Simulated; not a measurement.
# Two runs on Ge

System: Ge (Cmcm, 2 atoms in the cell).
Method of run 1: Kohn-Sham DFT of a periodic cell, PBE0, built-in PAW, no spin polarisation.

The structure derives from a Materials Project entry. Text and figures count atoms from 1; the logs count them from 0 in places.

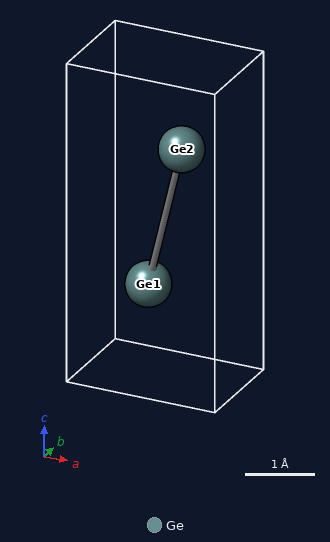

Figure 1. The input geometry (ball-and-stick view of the cell of the calculation, seen slightly off an axis; atoms are numbered from 1 in the order of the input).

## The input, run 1
```yaml
crystal:
  lattice:
    - [1.488052925, -2.59468961, 0.0]
    - [1.488052925, 2.59468961, 0.0]
    - [0.0, 0.0, 4.72759579]
  atoms:
    - { symbol: Ge, position: [0.33344663, 0.66655337, 0.25] }
    - { symbol: Ge, position: [0.66655337, 0.33344663, 0.75] }
hamiltonian:
  xc: pbe0
  pseudopotentials: { kind: paw }
kpoints:
  mp_grid: { grid: [6, 6, 4] }
scf:
  occupations: { method: fermi_dirac, width: 0.05 }
output:
  forces: true
  stress: true
  eigenvalues: true
```

Hardware: 1 × NVIDIA H100 80GB HBM3, 2 threads of AMD EPYC (Zen 3), 144 GiB of memory available, shared host.

## Output, shortened to warnings, some set-up lines, iterations and results (run 1)
```
Warning: output.stress: scf.convergence.dr2_threshold = 1e-7 eV (the SCF's general default) is looser than the 2e-10 eV advised for a printed stress (1e-10 eV for each atom of the cell: 2). What an SCF threshold leaves in a stress goes as its square root, and in the free energy as the threshold itself, and one threshold admits the most on a small cell: of the crystals measured, under no hybrid …
Warning: output.stress: scf.exx.energy_threshold = 1e-6 eV is looser than the 2e-8 eV advised for a stress under a hybrid functional (1e-8 eV for each atom of the cell: 2). Every SCF of the exchange loop can meet its threshold on dr2 while the loop round them stops early: no threshold on dr2 bounds what that leaves in the stress. Set scf.exx.energy_threshold to 2e-8 eV or tighter. The threshold …
Basis set: ecut = 420 eV, 695 PW (Γ), exchange–correlation on 40×40×64 points (8 copies of the dense FFT grid, shifted against one another)
Symmetry: 8 space group operations
k-points: 39 of 144
Initial density: superposition of atomic densities (neutral atoms: chi_scale 0, normalization atom), corrected by the library's trained network
[...]
SCF iter   1: F=—  HF=-8589.244098 eV  |F-HF|=—  |Δ(HF+E_count)|=         —  Δρ=2.56e-3  dr2=1.91e-3  ethr=1.77e-3  ⟨swp⟩=5.2  Hψ=2571  notcnv=0
SCF iter   2: F=—  HF=-8589.244270 eV  |F-HF|=—  |Δ(HF+E_count)|=   1.72e-4  Δρ=1.73e-3  dr2=8.89e-4  ethr=6.83e-6  ⟨swp⟩=3.1  Hψ=1538  notcnv=0  defer=1
SCF iter   3: F=—  HF=-8589.244330 eV  |F-HF|=—  |Δ(HF+E_count)|=   6.03e-5  Δρ=4.50e-4  dr2=4.54e-5  ethr=1.60e-7  ⟨swp⟩=3.0  Hψ=2828  notcnv=0
SCF iter   4: F=—  HF=-8589.244268 eV  |F-HF|=—  |Δ(HF+E_count)|=   6.19e-5  Δρ=8.93e-5  dr2=8.97e-7  ethr=1.60e-7  ⟨swp⟩=3.0  Hψ=1820  notcnv=0
SCF iter   5: F=—  HF=-8589.244269 eV  |F-HF|=—  |Δ(HF+E_count)|=   8.26e-7  Δρ=1.73e-5  dr2=4.72e-8  ethr=3.20e-9  ⟨swp⟩=3.0  Hψ=1816  notcnv=0
[... 22 lines ...]
SCF iter  10: F=—  HF=-8590.640329 eV  |F-HF|=—  |Δ(HF+E_count)|=   2.46e-8  Δρ=9.51e-7  dr2=1.13e-9  ethr=1.00e-12  ⟨swp⟩=4.0  Hψ=2195  notcnv=0
SCF iter  11: F=—  HF=-8590.640329 eV  |F-HF|=—  |Δ(HF+E_count)|=   2.47e-9  Δρ=2.50e-7  dr2=1.47e-10  ethr=1.00e-12  ⟨swp⟩=3.0  Hψ=1426  notcnv=0
SCF iter  12: F=—  HF=-8590.640329 eV  |F-HF|=—  |Δ(HF+E_count)|=  2.96e-10  Δρ=1.48e-7  dr2=1.65e-11  ethr=1.00e-12  ⟨swp⟩=2.2  Hψ=1252  notcnv=0
SCF iter  13: F=-8590.640329 eV  HF=-8590.640329 eV  |F-HF|=9.09e-12  |Δ(HF+E_count)|=  1.64e-11  Δρ=7.21e-8  dr2=1.57e-12  ethr=1.00e-12  ⟨swp⟩=2.0  Hψ=1246  notcnv=0
SCF 3 converged in 13 iterations: F = -8590.640329 eV  dr2 = 1.57e-12
  Residual-converged pass: ⟨swp⟩=4.0  Hψ=2115  notcnv=0  max |occ|·‖R‖ = 1.0e-8 eV (tolerance 1.0e-8 eV)  dr2=1.83e-12  dr2_onsite=5.36e-12  max |Δocc| = 1.3e-13
hybrid outer 2: dexx = +9.346e-7 eV, tail = 2.63e-8 eV, Δε = 2.07e-2 eV (about 7.65e-4 eV left of the loop's levels), ΔF = 6.32e-4 eV/Å (tail 2.72e-4)
hybrid SCF converged: 2 outer / 23 inner (+6 warm-up), last move |dexx| = 9.35e-7 eV, tail = 2.63e-8 eV
Stability not checked: this state was not tested for a lower state beside it, because the functional holds exact exchange (a hybrid, or Hartree-Fock), whose exchange loop this test does not read (fock_operator; see scf.lower_state_search)
Free energy (F): -8590.640329 eV
Frozen-core exchange: fock
Harris-Foulkes:  -8590.640329 eV  (|F-HF|=9.09e-12)
Internal energy: -8590.637161 eV  (E = F + TS)
E sigma→0 (E₀):  -8590.638745 eV
Entropy (-TS):   -0.003168 eV (-1.584 meV/atom)
Fermi energy:    11.869063 eV
--- Per-component energies (eV) ---
  E_band       = -299.422909
  E_kinetic    = 219.077225
  E_local      = -4203.517155  (includes V_loc(G=0)·N_el)
  E_nonlocal   = 832.375343
  E_hartree    = 1843.384999
  E_xc         = -116.686054
  E_vxc        = -100.028945  (∫ρ·V_xc dr)
  E_exx        = -119.870414  (= α·E_x^exact, valence–valence)
  E_paw        = -3949.182427  (= ΣΔE_a)
  E_vpaw       = -494.359520  (= ΣTr[D̂ρ^β])
  E_aug_tail   = 0.000625  (compensation charges beyond the density's cutoff)
  E_ewald      = -3095.412836
  E_core_change = -0.806467  (= ΣΔE_core)
  E_smearing   = -0.003168  (= −TS)
  E_closure    = -0.000000  (closes the sum)
  Σ components = -8590.640329   (vs F -8590.640329, Δ=1.82e-12)
--- Forces (eV/Å), atoms counted from 1 ---
  atom   1  Ge     0.00000000     0.02323785     0.00000000
  atom   2  Ge     0.00000000    -0.02323785     0.00000000
  max |Σ_I F_I| component: 0.00e0 eV/Å
--- Stress (GPa, compression-positive) ---
       -1.269051       0.000000       0.000000
        0.000000      -1.459664       0.000000
        0.000000       0.000000       4.885745
  P = ⅓ Tr σ = 0.7190 GPa (7.190 kbar)
```

For run 2 the input was changed thus:
```diff
-  mp_grid: { grid: [6, 6, 4] }
+  mp_grid: { grid: [8, 8, 4] }
+  write_density: true
+  write_potential: true
+  elf: true
+  volumetric_format: npy
```

What does this change do to the results?

The free energy of run 2 is 9.8 meV per atom lower, which measures how much it depends on this numerical setting. The pressure goes from 0.72 to 1.57 GPa. The SCF takes 31 iterations against 29. The irreducible k-points go from 39 to 63. On the same kind of shared host run 2 took about 1.9 times as long.

## Output, shortened to warnings, some set-up lines, iterations and results (run 2)
```
Warning: output.stress: scf.convergence.dr2_threshold = 1e-7 eV (the SCF's general default) is looser than the 2e-10 eV advised for a printed stress (1e-10 eV for each atom of the cell: 2). What an SCF threshold leaves in a stress goes as its square root, and in the free energy as the threshold itself, and one threshold admits the most on a small cell: of the crystals measured, under no hybrid …
Warning: output.stress: scf.exx.energy_threshold = 1e-6 eV is looser than the 2e-8 eV advised for a stress under a hybrid functional (1e-8 eV for each atom of the cell: 2). Every SCF of the exchange loop can meet its threshold on dr2 while the loop round them stops early: no threshold on dr2 bounds what that leaves in the stress. Set scf.exx.energy_threshold to 2e-8 eV or tighter. The threshold …
Basis set: ecut = 420 eV, 695 PW (Γ), exchange–correlation on 40×40×64 points (8 copies of the dense FFT grid, shifted against one another)
Symmetry: 8 space group operations
k-points: 63 of 256
Initial density: superposition of atomic densities (neutral atoms: chi_scale 0, normalization atom), corrected by the library's trained network
[...]
SCF iter   1: F=—  HF=-8589.274056 eV  |F-HF|=—  |Δ(HF+E_count)|=         —  Δρ=2.16e-3  dr2=1.59e-3  ethr=1.77e-3  ⟨swp⟩=5.3  Hψ=4161  notcnv=0
SCF iter   2: F=—  HF=-8589.274258 eV  |F-HF|=—  |Δ(HF+E_count)|=   2.02e-4  Δρ=1.46e-3  dr2=7.64e-4  ethr=5.68e-6  ⟨swp⟩=3.0  Hψ=2557  notcnv=0  defer=1
SCF iter   3: F=—  HF=-8589.274271 eV  |F-HF|=—  |Δ(HF+E_count)|=   1.35e-5  Δρ=4.02e-4  dr2=3.45e-5  ethr=1.16e-7  ⟨swp⟩=3.0  Hψ=4494  notcnv=0
SCF iter   4: F=—  HF=-8589.274227 eV  |F-HF|=—  |Δ(HF+E_count)|=   4.46e-5  Δρ=8.90e-5  dr2=9.87e-7  ethr=1.16e-7  ⟨swp⟩=3.0  Hψ=2928  notcnv=0
SCF iter   5: F=—  HF=-8589.274229 eV  |F-HF|=—  |Δ(HF+E_count)|=   1.86e-6  Δρ=2.16e-5  dr2=9.20e-8  ethr=3.53e-9  ⟨swp⟩=3.0  Hψ=2917  notcnv=0
[... 26 lines ...]
SCF iter  10: F=-8590.659936 eV  HF=-8590.659936 eV  |F-HF|=7.28e-12  |Δ(HF+E_count)|=   1.64e-9  Δρ=2.95e-7  dr2=1.00e-10  ethr=1.00e-12  ⟨swp⟩=3.2  Hψ=2412  notcnv=0
SCF 4 converged in 10 iterations: F = -8590.659936 eV  dr2 = 1.00e-10
SCF iter   1: F=—  HF=-8590.659936 eV  |F-HF|=—  |Δ(HF+E_count)|=         —  Δρ=5.87e-7  dr2=6.35e-11  ethr=4.80e-11  ⟨swp⟩=3.7  Hψ=2581  notcnv=0
SCF iter   2: F=-8590.659936 eV  HF=-8590.659936 eV  |F-HF|=3.64e-12  |Δ(HF+E_count)|=  2.73e-11  Δρ=2.61e-7  dr2=1.27e-11  ethr=1.00e-12  ⟨swp⟩=3.0  Hψ=2600  notcnv=0
SCF 5 converged in 2 iterations: F = -8590.659936 eV  dr2 = 1.27e-11
  Residual-converged pass: ⟨swp⟩=2.9  Hψ=2291  notcnv=0  max |occ|·‖R‖ = 2.6e-7 eV (tolerance 2.7e-7 eV)  dr2=1.27e-11  dr2_onsite=4.77e-12  max |Δocc| = 1.8e-15
hybrid outer 4: dexx = +4.683e-11 eV, tail = 3.57e-11 eV, Δε = 2.53e-5 eV (about 8.11e-6 eV left of the loop's levels), ΔF = 2.50e-5 eV/Å (tail 2.15e-5)
hybrid SCF converged: 4 outer / 24 inner (+7 warm-up), last move |dexx| = 4.68e-11 eV, tail = 3.57e-11 eV
Stability not checked: this state was not tested for a lower state beside it, because the functional holds exact exchange (a hybrid, or Hartree-Fock), whose exchange loop this test does not read (fock_operator; see scf.lower_state_search)
Free energy (F): -8590.659936 eV
Frozen-core exchange: fock
Harris-Foulkes:  -8590.659936 eV  (|F-HF|=3.64e-12)
Internal energy: -8590.657648 eV  (E = F + TS)
E sigma→0 (E₀):  -8590.658792 eV
Entropy (-TS):   -0.002287 eV (-1.144 meV/atom)
Fermi energy:    11.727648 eV
--- Per-component energies (eV) ---
  E_band       = -299.006905
  E_kinetic    = 219.167380
  E_local      = -4203.777371  (includes V_loc(G=0)·N_el)
  E_nonlocal   = 832.115488
  E_hartree    = 1843.520697
  E_xc         = -116.777754
  E_vxc        = -100.132889  (∫ρ·V_xc dr)
  E_exx        = -119.866559  (= α·E_x^exact, valence–valence)
  E_paw        = -3948.820851  (= ΣΔE_a)
  E_vpaw       = -493.688334  (= ΣTr[D̂ρ^β])
  E_aug_tail   = 0.000625  (compensation charges beyond the density's cutoff)
  E_ewald      = -3095.412836
  E_core_change = -0.806467  (= ΣΔE_core)
  E_smearing   = -0.002287  (= −TS)
  E_closure    = 0.000000  (closes the sum)
  Σ components = -8590.659936   (vs F -8590.659936, Δ=1.82e-12)
--- Forces (eV/Å), atoms counted from 1 ---
  atom   1  Ge     0.00000000     0.00564294     0.00000000
  atom   2  Ge     0.00000000    -0.00564294     0.00000000
  max |Σ_I F_I| component: 0.00e0 eV/Å
--- Stress (GPa, compression-positive) ---
       -2.121543       0.000000       0.000000
        0.000000      -1.970890       0.000000
        0.000000       0.000000       8.803331
  P = ⅓ Tr σ = 1.5703 GPa (15.703 kbar)
```

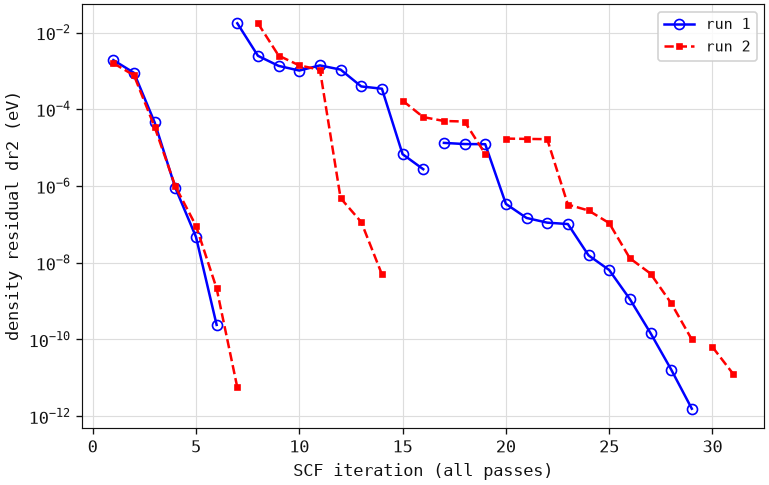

Figure 2. Convergence of the two runs: density residual dr2 against the SCF iteration. A break in a curve parts two SCF passes. Run 1 takes 29 iterations in all, and run 2 takes 31.

## The two runs side by side

```tsv
quantity	run 1	run 2
outcome	converged	converged
free energy per atom (eV)	−4295.3202	−4295.3300
energy per atom, smearing taken to zero (eV)	−4295.3194	−4295.3294
gap on the mesh (eV)	0.00	0.00
pressure (GPa)	0.72	1.57
largest force (eV/Å)	0.023	0.006
SCF iterations	29	31
irreducible k-points	39	63
plane waves at Γ	695	695
wall time (shared host)	25 s	48 s
```

For both runs: Warnings: the exchange loop's threshold is looser than advised for the stress; the SCF threshold is looser than advised for the printed stress.
